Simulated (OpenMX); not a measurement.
# Energy of MgS along an even scaling of the cell

System: MgS (Fm-3m, 2 atoms in the cell).
Method: Kohn-Sham DFT of a periodic cell, PBE, OpenMX 2013 PBE set, no spin polarisation (OpenMX 3.8.5).

The 7 runs differ only in the geometry, by an even scaling of the cell at fixed fractional positions. The structure derives from an entry of the Crystallography Open Database.

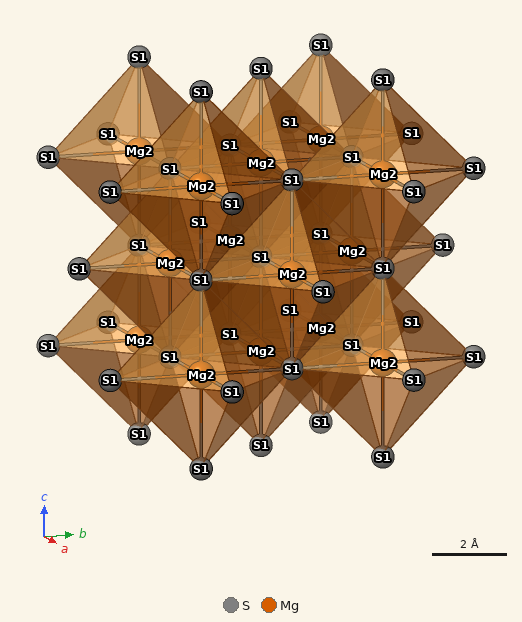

Figure 1. The structure of run 4 (polyhedral view of the cell 4 times as large as that of the calculation, set on its symmetry axes, seen slightly off an axis; polyhedra are completed across the faces of the cell; atoms are numbered from 1 in the order of the input). An atom can appear more than once, as a periodic image.

### Input of run 4
```
System.CurrrentDirectory             ./
System.Name                          MgS
DATA.PATH                            ./DFT_DATA13
level.of.stdout                      1
level.of.fileout                     0
Species.Number                       2
<Definition.of.Atomic.Species
  S   S7.0-s2p2d1f1          S_PBE13
  Mg  Mg7.0-s3p2d1           Mg_PBE13
Definition.of.Atomic.Species>

Atoms.Number                         2
Atoms.SpeciesAndCoordinates.Unit     FRAC
<Atoms.SpeciesAndCoordinates
    1  S     0.5000000000    0.5000000000    0.5000000000   3.000  3.000
    2  Mg    0.0000000000    0.0000000000    0.0000000000   4.000  4.000
Atoms.SpeciesAndCoordinates>

Atoms.UnitVectors.Unit               Ang
<Atoms.UnitVectors
     0.0000000000    2.6016500000    2.6016500000
     2.6016500000    0.0000000000    2.6016500000
     2.6016500000    2.6016500000    0.0000000000
Atoms.UnitVectors>

scf.XcType                           GGA-PBE
scf.SpinPolarization                 off
scf.ElectronicTemperature            580.226
scf.energycutoff                     500.0
scf.maxIter                          100
scf.EigenvalueSolver                 band
scf.Kgrid                            9 9 9
scf.Mixing.Type                      rmm-diisk
scf.Init.Mixing.Weight               0.05
scf.Min.Mixing.Weight                0.001
scf.Max.Mixing.Weight                0.3
scf.Mixing.History                   25
scf.Mixing.StartPulay                8
scf.criterion                        1.0e-8
MD.Type                              nomd
```

Command:
```bash
openmx MgS.dat -nt 1 > MgS.std
```

Lattice vectors (Å) and fractional positions of run 4:
```
   0.000000    2.601650    2.601650
   2.601650    0.000000    2.601650
   2.601650    2.601650    0.000000
S   0.500000  0.500000  0.500000
Mg  0.000000  0.000000  0.000000
```

Run 5 has the same physical settings and fractional positions; its lattice vectors (Å) are:
```
   0.000000    2.618880    2.618880
   2.618880    0.000000    2.618880
   2.618880    2.618880    0.000000
```

### Results, with one run withheld

| run | volume per atom (Å³) | free energy per atom, from the lowest run given (meV) | gap on the mesh (eV) |
| --- | --- | --- | --- |
| 1 | 16.553 | 30.62 | 2.99 |
| 2 | 16.905 | 16.46 | 2.95 |
| 3 | 17.257 | 6.85 | 2.90 |
| 4 | 17.609 | 1.13 | 2.86 |
| 5 | 17.962 | ? | ? |
| 6 | 18.314 | 0.00 | 2.78 |
| 7 | 18.666 | 3.83 | 2.74 |

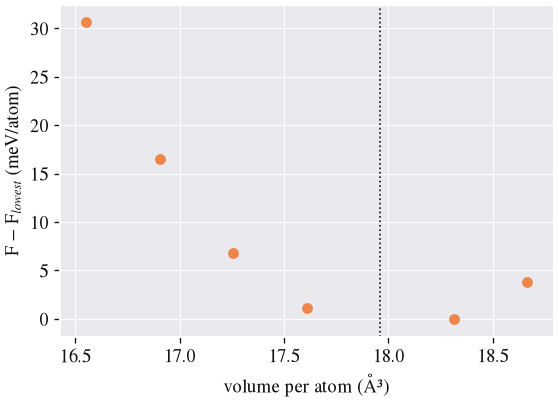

Figure 2. Free energy per atom of the runs given; the dotted line marks run 5.

Estimate the energy of run 5 from the others.

A cubic polynomial in V^(−2/3) (the Birch–Murnaghan form), fitted to the 6 runs given, misses them by at most 0.03 meV per atom. With x = V^(−2/3) − 0.14822 Å⁻², it reads F = 2.1671 + 2373.3 x + 4.4143e+05 x² + 1.3656e+06 x³ (meV per atom). At run 5 it gives −1.01 meV per atom, and the run itself gives −1.12. The fit has its minimum at 18.018 Å³ per atom, where V d²F/dV² gives 72 GPa: the bulk modulus at this level, since symmetry fixes the shape and the positions. The gap on the mesh goes, without turning, from 2.99 eV in run 1 to 2.74 eV in run 7; run 5 has 2.82 eV. These are gaps of this functional on this mesh, which can miss the band edges; they aren't the measured gap.

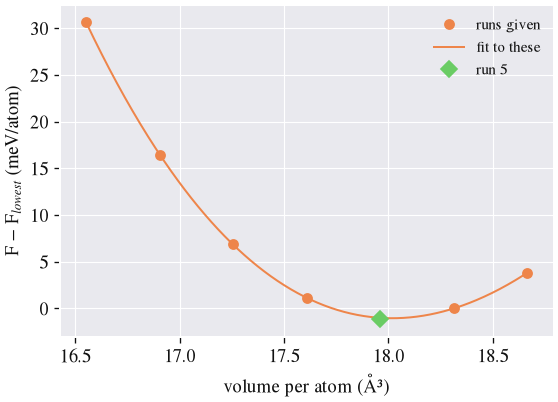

Figure 3. The fit and the withheld run.

### Some lines of the output (run 5)
```
[...]
  Cell_Volume =    242.422701322615 (Bohr^3)
        Total energy (Hartree) at MD = 1
   kloop=0
   kloop=1
   kloop=364
```

Notes: With a small basis of atomic orbitals these values can differ much from converged plane-wave results.

Time and hardware: 7 timed runs behind this (PBE single point; inputs of 2 atoms) needed 64 to 73 s of wall time each (median 68 s), on one thread of Arm Neoverse V2. The hosts were shared with other jobs, which can slow a run.
